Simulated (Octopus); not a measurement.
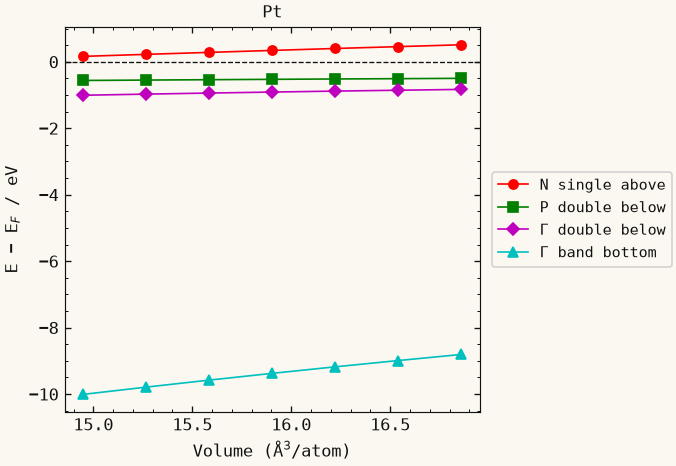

Levels at named k points against volume, from the Fermi level of each run. Each is named by its point, its degeneracy (spin aside) and its side of the Fermi level at the middle volume, where it is the nearest level on that side; the band bottom is the lowest valence level above the core-like shells.

System: bcc Pt, space group Im-3m (No. 229), 1 atom in the primitive cell. The cell is scaled at fixed shape and fractional positions; at the middle volume, cubic a = 3.168 Å. Octopus; PBE, pseudodojo_pbe (PseudoDojo 0.5, PBE), no spin polarisation, no spin-orbit coupling, 12×12×12 k mesh, Fermi-Dirac smearing of 0.05 eV.

Q: How does each level move against the Fermi level from 14.95 Å³/atom to 16.86 Å³/atom?

A: N single above goes from +0.16 to +0.51 eV, P double below goes from −0.56 to −0.50 eV, Γ double below goes from −1.01 to −0.83 eV and Γ band bottom goes from −10.01 to −8.81 eV.

Q: How does the occupied bandwidth scale with volume?

A: The Fermi level lies 10.01 eV above the band bottom at the smallest volume and 8.81 eV at the largest, a power law of about V^−1.06.

Q: Does any of these levels cross the Fermi level?

A: No: each stays on its side over the whole range; the nearest approach is 0.16 eV.

| volume | N single above (eV) | P double below (eV) | Γ double below (eV) | Γ band bottom (eV) |
| --- | --- | --- | --- | --- |
| 14.95 Å³/atom | 0.16 | −0.56 | −1.01 | −10.01 |
| 15.27 Å³/atom | 0.22 | −0.55 | −0.97 | −9.79 |
| 15.59 Å³/atom | 0.28 | −0.54 | −0.94 | −9.58 |
| 15.90 Å³/atom | 0.34 | −0.53 | −0.91 | −9.38 |
| 16.22 Å³/atom | 0.40 | −0.52 | −0.88 | −9.18 |
| 16.54 Å³/atom | 0.46 | −0.51 | −0.86 | −8.99 |
| 16.86 Å³/atom | 0.51 | −0.50 | −0.83 | −8.81 |

Spin-orbit coupling is left out, which matters for Pt. This isn't the form of Pt at room conditions, which is fcc. The Fermi level is that of this mesh and smearing.

Wall time of the runs: PBE equation of state (6 runs), 3.6 to 4.1 min each on one thread of Arm Neoverse V2; PBE single point, 10 min on one thread of Arm Neoverse N1. Launch command: `OMP_NUM_THREADS=1 octopus > out.log`. This isn't a like-for-like benchmark. The hosts were shared, so the times are rough.
